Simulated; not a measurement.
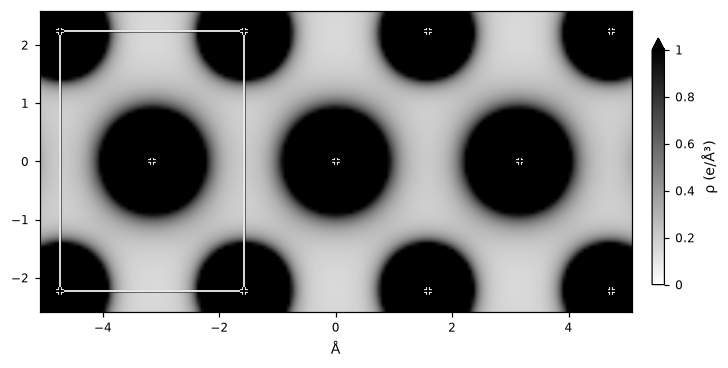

The valence charge density (pseudo) on a plane through atoms (crosses mark nuclei in the plane).

The calculation used DFT, PBEsol, PAW with the program's default frozen-core files, scalar-relativistic.

Candidates:
A. W, a = 2.90 Å, b = 2.90 Å, c = 4.06 Å, α = 90.00°, β = 90.00°, γ = 90.00°. Space group I4/mmm; changed on purpose from its base cell (equal xx and yy strain of +1 %, PAW files); computed pressure about −17 GPa in this cell.
B. BN, a = 2.53 Å, b = 2.53 Å, c = 6.39 Å, α = 90.00°, β = 90.00°, γ = 120.00°. Space group R3m; changed on purpose from its base cell (equal xy, yz and zx shear strains of +2 %, PAW files); computed pressure about −2 GPa in this cell.
C. TiPd, a = 3.16 Å, b = 3.16 Å, c = 3.16 Å, α = 90.00°, β = 90.00°, γ = 90.00°. Space group Pm-3m; computed pressure about −4 GPa in this cell; computed without spin polarisation.

Which candidate gave the map?

Answer. Candidate C: TiPd on the (110) plane of the conventional cell, which holds Ti and Pd. Ti–Pd (2.74 Å): ρ is about 0.28 e/Å³ halfway.

Timing: 3 timed runs behind this needed 2.7 to 4 s of wall time each, on one thread of Intel Xeon 6975P-C (Granite Rapids) or Intel Xeon Platinum 8488C (Sapphire Rapids). The hosts were shared, and the program was a development build.
